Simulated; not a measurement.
# Two runs on CuO

System: CuO (4 atoms in the cell).
Method of the first run: Kohn-Sham DFT of a periodic cell, PBE with D3(BJ), built-in PAW, no spin polarisation.

The structure derives from an entry of the Crystallography Open Database. Text and figures count atoms from 1; the logs count them from 0 in places.

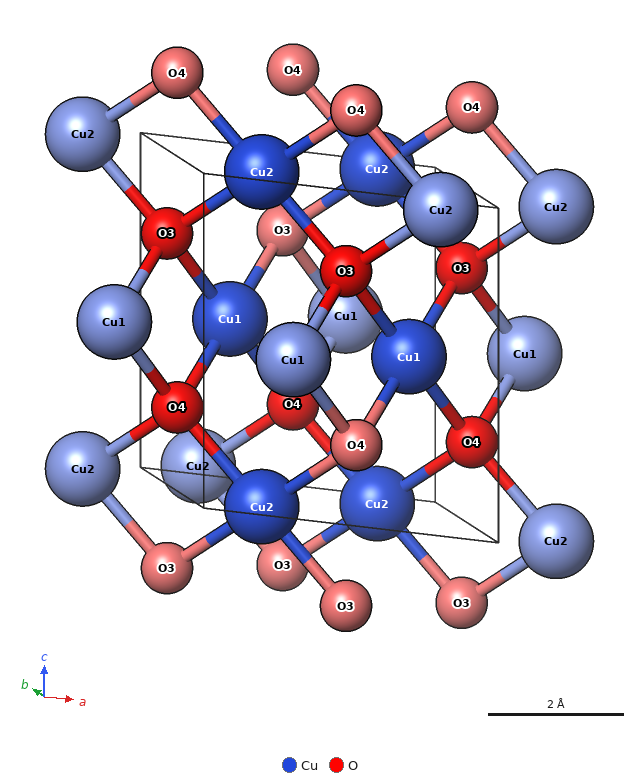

Figure 1. The structure (ball-and-stick view of the cell 2 times as large as that of the calculation, set on its symmetry axes, seen slightly off an axis; neighbours outside the cell are drawn fainter; atoms are numbered from 1 in the order of the input). Near neighbours in the crystal (not all of them lie inside the picture): Cu has 4 O at 1.92 to 1.93 Å; O has 4 Cu at 1.92 to 1.93 Å.

**Input, the first run**
```yaml
crystal:
  lattice:
    - [2.3101994985, -1.6881714891, 0.0]
    - [2.3101994985, 1.6881714891, 0.0]
    - [-0.8385391614, 0.0, 4.9895114286]
  atoms:
    - { symbol: Cu, position: [0.5, 0.0, 0.5] }
    - { symbol: Cu, position: [0.0, 0.5, 0.0] }
    - { symbol: O, position: [0.4184, 0.5816, 0.75] }
    - { symbol: O, position: [0.5816, 0.4184, 0.25] }
hamiltonian:
  xc: pbe
  pseudopotentials: { kind: paw }
  dispersion: d3bj
kpoints:
  mp_grid: { grid: [10, 10, 5] }
scf:
  occupations: { method: fermi_dirac, width: 0.05 }
output:
  forces: true
  stress: true
  eigenvalues: true
```

Launched with:
```bash
dft run input.yaml --threads 2 --pin off --max-ram 5120MiB --backend cpu --events-out ev --progress --plain --runs-dir out
```

Hardware: 2 threads of Arm Neoverse V2, 24 GiB of memory available, shared host.

**Output, shortened to warnings, some set-up lines, iterations and results (the first run)**
```
Basis set: ecut = 420 eV, 759 PW (Γ), exchange–correlation on 40×40×72 points (8 copies of the dense FFT grid, shifted against one another)
Symmetry: 4 space group operations
k-points: 141 of 500
Initial density: superposition of atomic densities (neutral atoms: chi_scale 0, normalization atom), corrected by the library's trained network
[...]
SCF iter   1: F=—  HF=-14383.439881 eV  |F-HF|=—  |Δ(HF+E_count)|=         —  Δρ=5.09e-3  dr2=2.50e-3  ethr=1.77e-3  ⟨swp⟩=5.8  Hψ=14627  notcnv=0
SCF iter   2: F=—  HF=-14383.439415 eV  |F-HF|=—  |Δ(HF+E_count)|=   4.66e-4  Δρ=2.51e-3  dr2=7.49e-4  ethr=5.00e-6  ⟨swp⟩=2.0  Hψ=7718  notcnv=0
SCF iter   3: F=—  HF=-14383.439228 eV  |F-HF|=—  |Δ(HF+E_count)|=   1.87e-4  Δρ=4.12e-4  dr2=5.09e-5  ethr=1.50e-6  ⟨swp⟩=2.4  Hψ=6618  notcnv=0
SCF iter   4: F=—  HF=-14383.439232 eV  |F-HF|=—  |Δ(HF+E_count)|=   3.85e-6  Δρ=1.31e-4  dr2=5.48e-6  ethr=1.02e-7  ⟨swp⟩=2.2  Hψ=6660  notcnv=0
SCF iter   5: F=—  HF=-14383.439233 eV  |F-HF|=—  |Δ(HF+E_count)|=   6.46e-7  Δρ=3.95e-5  dr2=4.88e-7  ethr=1.10e-8  ⟨swp⟩=2.0  Hψ=6592  notcnv=0
SCF iter   6: F=-14383.439233 eV  HF=-14383.439233 eV  |F-HF|=1.07e-8  |Δ(HF+E_count)|=   1.32e-7  Δρ=8.57e-6  dr2=2.34e-8  ethr=2.00e-10  ⟨swp⟩=4.9  Hψ=17280  notcnv=0
SCF 1 converged in 6 iterations: F = -14383.439233 eV  dr2 = 2.34e-8
SCF converged after 6 iterations
Free energy (F): -14383.439233 eV
Harris-Foulkes:  -14383.439233 eV  (|F-HF|=1.07e-8)
Internal energy: -14383.420505 eV  (E = F + TS)
E sigma→0 (E₀):  -14383.429869 eV
Entropy (-TS):   -0.018727 eV (-4.682 meV/atom)
Fermi energy:    13.099681 eV
--- Per-component energies (eV) ---
  E_band       = -821.560676
  E_kinetic    = 945.816746
  E_local      = -9511.972380  (includes V_loc(G=0)·N_el)
  E_nonlocal   = 878.943460
  E_hartree    = 4126.172696
  E_xc         = -324.968494
  E_vxc        = -417.285765  (∫ρ·V_xc dr)
  E_paw        = -3639.238209  (= ΣΔE_a)
  E_vpaw       = -969.409379  (= ΣTr[D̂ρ^β])
  E_aug_tail   = 0.005460  (compensation charges beyond the density's cutoff)
  E_ewald      = -6857.001475
  E_disp       = -1.178310  (pairwise vdW)
  E_smearing   = -0.018727  (= −TS)
  E_closure    = 0.000000  (closes the sum)
  Σ components = -14383.439233   (vs F -14383.439233, Δ=0.00e0)
--- Forces (eV/Å), atoms counted from 1 ---
  atom   1  Cu    -0.00000000     0.00000000     0.00000000
  atom   2  Cu    -0.00000000     0.00000000    -0.00000000
  atom   3  O      0.00000000    -0.12806518     0.00000000
  atom   4  O      0.00000000     0.12806518     0.00000000
  max |Σ_I F_I| component: 3.79e-29 eV/Å
--- Stress (GPa, compression-positive) ---
        9.244426       0.000000      -2.254216
        0.000000       8.671824       0.000000
       -2.254215       0.000000       9.697415
  P = ⅓ Tr σ = 9.2046 GPa (92.046 kbar)
```

The input of the second run differs as follows (lines with − go, lines with + come):
```diff
-  pseudopotentials: { kind: paw }
-  dispersion: d3bj
+  pseudopotentials: { kind: paw, partial_waves: polarizable }
```

Predict how the results change.

The total energies belong to different models, so their difference says nothing on which is more stable or more accurate. The pressure goes from 9.20 to 14.15 GPa. The SCF takes 7 iterations against 6.

**Output, shortened to warnings, some set-up lines, iterations and results (the second run)**
```
Basis set: ecut = 420 eV, 759 PW (Γ), exchange–correlation on 40×40×72 points (8 copies of the dense FFT grid, shifted against one another)
Symmetry: 4 space group operations
k-points: 141 of 500
Initial density: superposition of atomic densities (neutral atoms: chi_scale 0, normalization atom), corrected by the library's trained network
[...]
SCF iter   1: F=—  HF=-14382.266229 eV  |F-HF|=—  |Δ(HF+E_count)|=         —  Δρ=5.80e-3  dr2=3.21e-3  ethr=1.77e-3  ⟨swp⟩=5.8  Hψ=14627  notcnv=0
SCF iter   2: F=—  HF=-14382.265005 eV  |F-HF|=—  |Δ(HF+E_count)|=   1.22e-3  Δρ=2.77e-3  dr2=9.25e-4  ethr=6.43e-6  ⟨swp⟩=2.0  Hψ=7710  notcnv=0
SCF iter   3: F=—  HF=-14382.264700 eV  |F-HF|=—  |Δ(HF+E_count)|=   3.05e-4  Δρ=4.69e-4  dr2=6.89e-5  ethr=1.85e-6  ⟨swp⟩=2.0  Hψ=6459  notcnv=0
SCF iter   4: F=—  HF=-14382.264701 eV  |F-HF|=—  |Δ(HF+E_count)|=   7.95e-7  Δρ=1.43e-4  dr2=6.18e-6  ethr=1.38e-7  ⟨swp⟩=2.3  Hψ=6664  notcnv=0
SCF iter   5: F=—  HF=-14382.264701 eV  |F-HF|=—  |Δ(HF+E_count)|=   6.91e-7  Δρ=5.46e-5  dr2=8.64e-7  ethr=1.24e-8  ⟨swp⟩=2.7  Hψ=6734  notcnv=0
SCF iter   6: F=—  HF=-14382.264702 eV  |F-HF|=—  |Δ(HF+E_count)|=   1.29e-7  Δρ=3.65e-5  dr2=2.48e-7  ethr=1.73e-9  ⟨swp⟩=2.0  Hψ=6921  notcnv=0
SCF iter   7: F=-14382.264701 eV  HF=-14382.264701 eV  |F-HF|=8.11e-9  |Δ(HF+E_count)|=   8.92e-8  Δρ=9.11e-6  dr2=2.97e-8  ethr=2.00e-10  ⟨swp⟩=5.0  Hψ=17600  notcnv=0
SCF 1 converged in 7 iterations: F = -14382.264701 eV  dr2 = 2.97e-8
SCF converged after 7 iterations
Free energy (F): -14382.264701 eV
Harris-Foulkes:  -14382.264701 eV  (|F-HF|=8.11e-9)
Internal energy: -14382.245986 eV  (E = F + TS)
E sigma→0 (E₀):  -14382.255344 eV
Entropy (-TS):   -0.018716 eV (-4.679 meV/atom)
Fermi energy:    13.106738 eV
--- Per-component energies (eV) ---
  E_band       = -821.577243
  E_kinetic    = 945.810928
  E_local      = -9511.962142  (includes V_loc(G=0)·N_el)
  E_nonlocal   = 878.928647
  E_hartree    = 4126.161952
  E_xc         = -324.968606
  E_vxc        = -417.285900  (∫ρ·V_xc dr)
  E_paw        = -3639.220749  (= ΣΔE_a)
  E_vpaw       = -969.382340  (= ΣTr[D̂ρ^β])
  E_aug_tail   = 0.005459  (compensation charges beyond the density's cutoff)
  E_ewald      = -6857.001475
  E_smearing   = -0.018716  (= −TS)
  E_closure    = -0.000000  (closes the sum)
  Σ components = -14382.264701   (vs F -14382.264701, Δ=0.00e0)
--- Forces (eV/Å), atoms counted from 1 ---
  atom   1  Cu     0.00000000     0.00000000     0.00000000
  atom   2  Cu     0.00000000    -0.00000000     0.00000000
  atom   3  O      0.00000000    -0.12555080     0.00000000
  atom   4  O      0.00000000     0.12555080     0.00000000
  max |Σ_I F_I| component: 1.89e-29 eV/Å
--- Stress (GPa, compression-positive) ---
       14.273843       0.000000      -2.267135
        0.000000      13.547235       0.000000
       -2.267129       0.000000      14.624444
  P = ⅓ Tr σ = 14.1485 GPa (141.485 kbar)
```

**The two runs side by side**

| quantity | the first run | the second run |
| --- | --- | --- |
| outcome | converged | converged |
| free energy per atom (eV) | −3595.8598 | −3595.5662 |
| energy per atom, smearing taken to zero (eV) | −3595.8575 | −3595.5638 |
| gap on the mesh (eV) | 0.00 | 0.00 |
| pressure (GPa) | 9.20 | 14.15 |
| largest force (eV/Å) | 0.128 | 0.126 |
| SCF iterations | 6 | 7 |
| irreducible k-points | 141 | 141 |
| plane waves at Γ | 759 | 759 |
| wall time (shared host) | 3.3 s | 3.4 s |

For both runs: The run has no spin polarisation, so a magnetic state may lie lower. For the first run: The cell is under a pressure of 9.2 GPa at this level, so it is not at its volume of zero pressure. For the second run: The cell is under a pressure of 14.1 GPa at this level, so it is not at its volume of zero pressure.
